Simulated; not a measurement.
**ZnSe: density, localisation and related maps**

```cif
data_structure
_symmetry_space_group_name_H-M 'P 1'
_symmetry_Int_Tables_number 1
_cell_length_a 5.7279
_cell_length_b 5.7279
_cell_length_c 5.7364
_cell_angle_alpha 90.000
_cell_angle_beta 90.000
_cell_angle_gamma 90.000
_cell_volume 188.20
loop_
_atom_site_label
_atom_site_type_symbol
_atom_site_fract_x
_atom_site_fract_y
_atom_site_fract_z
_atom_site_occupancy
Zn1 Zn 0.00000 0.00000 0.00000 1
Zn2 Zn 0.50000 0.50000 0.00000 1
Zn3 Zn 0.50000 0.00000 0.50000 1
Zn4 Zn 0.00000 0.50000 0.50000 1
Se1 Se 0.25000 0.25000 0.25000 1
Se2 Se 0.75000 0.75000 0.25000 1
Se3 Se 0.75000 0.25000 0.75000 1
Se4 Se 0.25000 0.75000 0.75000 1
```

Space group F-43m; a cell that goes back to a database of computed crystals (as listed there, or changed since), not necessarily the ambient phase.

All numbers below come from DFT PBE, scalar-relativistic, plane waves, PAW.

Core electrons are frozen (PAW), and the valence fields are smoothed inside the atomic spheres.

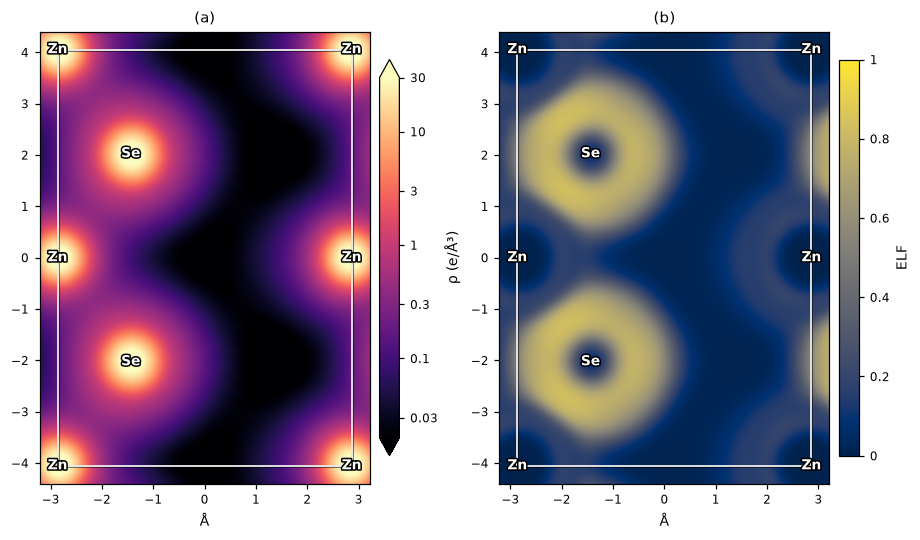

Figure 1. (a) valence charge density (pseudo); (b) ELF on the (101̄) plane of the conventional cell.

What do the fields say about this system?

Atoms in the plane: Zn and Se.
Zn–Se (2.48 Å): the density is about 0.44 e/Å³ at the midpoint; the ELF is about 0.60 at the midpoint.
Between the atoms the lowest density in this plane is 0.01 e/Å³.

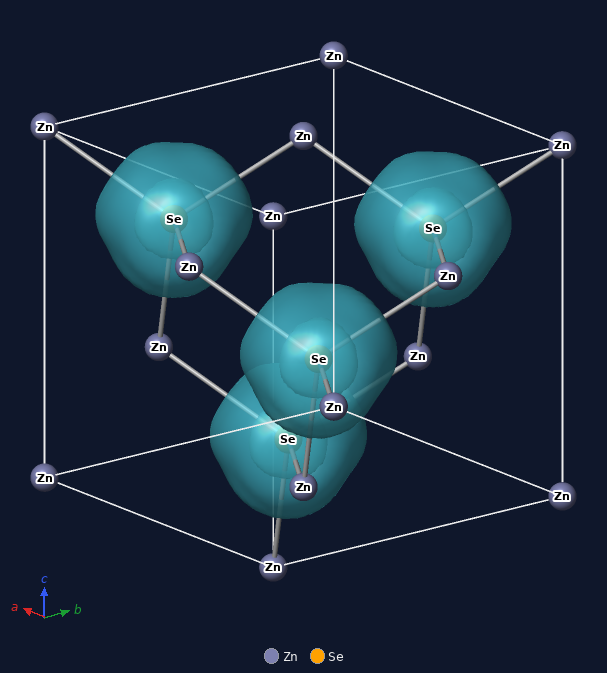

Figure 2. Isosurface of the electron localisation function at 0.7 (cyan), seen at an oblique angle. Core shells and regions of very low density are left out. Sticks mark near contacts.

What do the ELF domains correspond to?

The ELF exceeds this value in four regions wrapped around Se (the valence shell of each), counted in one cell of 8 atoms. Regions shared between cells count once.

Does the calculation give a band gap?

It is gapped, with a Kohn–Sham gap of 1.2 eV on the k-point mesh (the band edges may lie off the mesh, which would make the gap smaller).

Run time: the PBE cell relaxation behind this (2 atoms in its input) took 5.3 s of wall time on 4 threads of Arm Neoverse V2, with a peak memory of 0.46 GiB. The command was `dft run input.yaml --threads 4 --pin off --max-ram 8192MiB --backend cpu --events-out ev --progress --plain --runs-dir out`. The host was shared, so the time is rough. The program was a development build.
